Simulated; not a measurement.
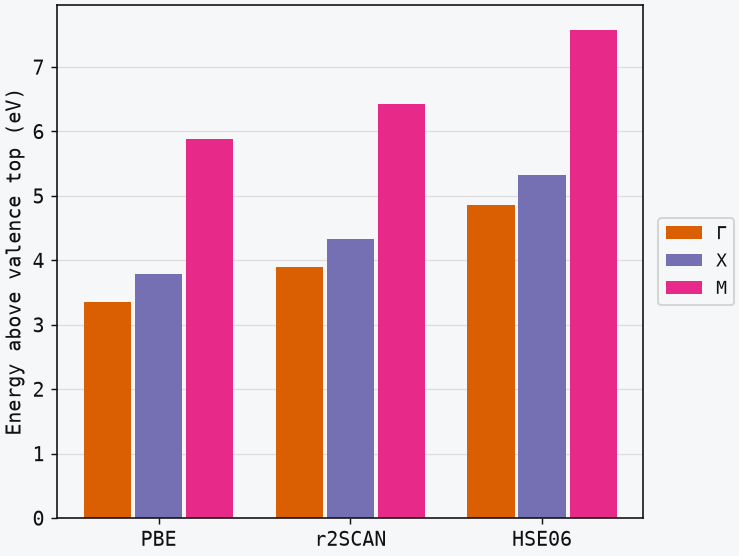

Lowest conduction level at each named k point, counted from the valence-band top at R, by several methods on one cell of cubic perovskite-type SrZrO3, space group Pm-3m (No. 221), 5 atoms in the cell, relaxed with r2SCAN; cubic a = 4.148 Å. All runs are without spin-orbit coupling and carry no moments.

| method | program | Γ (eV) | X (eV) | M (eV) |
| --- | --- | --- | --- | --- |
| PBE | unnamed code | 3.36 | 3.79 | 5.88 |
| r2SCAN | unnamed code | 3.90 | 4.33 | 6.43 |
| HSE06 | unnamed code | 4.86 | 5.32 | 7.58 |

> Estimate the PBE0 values. It was run as: PBE0, built-in PAW set, 4×4×4 k mesh, 420 eV cutoff, fixed occupations.

PBE0 keeps the long-range exact exchange that HSE06 screens off, so it lies above HSE06, here by 0.76 eV at Γ. PBE0 gives 5.62 eV at Γ, 6.08 eV at X and 8.37 eV at M, which is +2.26 eV from PBE at Γ.

> Does PBE0 shift these levels rigidly from PBE?

The shifts are +2.26 eV at Γ, +2.29 eV at X and +2.49 eV at M, and at points that aren't plotted +2.39 eV (R): over the named points that both runs hold, a spread of 0.23 eV on a mean of 2.36 eV, so one shift describes them only roughly.

> How do the methods rank at Γ?

From low to high: PBE 3.36, r2SCAN 3.90, HSE06 4.86, PBE0 5.62 eV.

Settings. PBE: built-in PAW set, 6×6×6 k mesh, 420 eV cutoff, Fermi-Dirac smearing of 0.02 eV. r2SCAN: built-in PAW set, 6×6×6 k mesh, 500 eV cutoff, fixed occupations. HSE06: built-in PAW set, 4×4×4 k mesh, 420 eV cutoff, fixed occupations.

SrZrO3 is cubic only at high temperature; at room temperature it is distorted. r2SCAN, HSE06 and PBE0: the PAW data sets were made with another functional. LDA, GGA and most meta-GGA functionals understate gaps. PBE0: the k mesh is thin for exact exchange.

Wall-clock times with 5 atoms in the input: PBE band structure, 1.2 s; r2SCAN single point, 1.7 s; PBE0 single point, 17 s; HSE06 single point, 18 s. They ran on 4 threads of Arm Neoverse V2. Launch command: `dft run input.yaml --threads 4 --pin off --max-ram 6451MiB --backend cpu --events-out ev --progress --plain --runs-dir out`. This isn't a like-for-like benchmark. The hosts were shared with other jobs. The program was a development build.
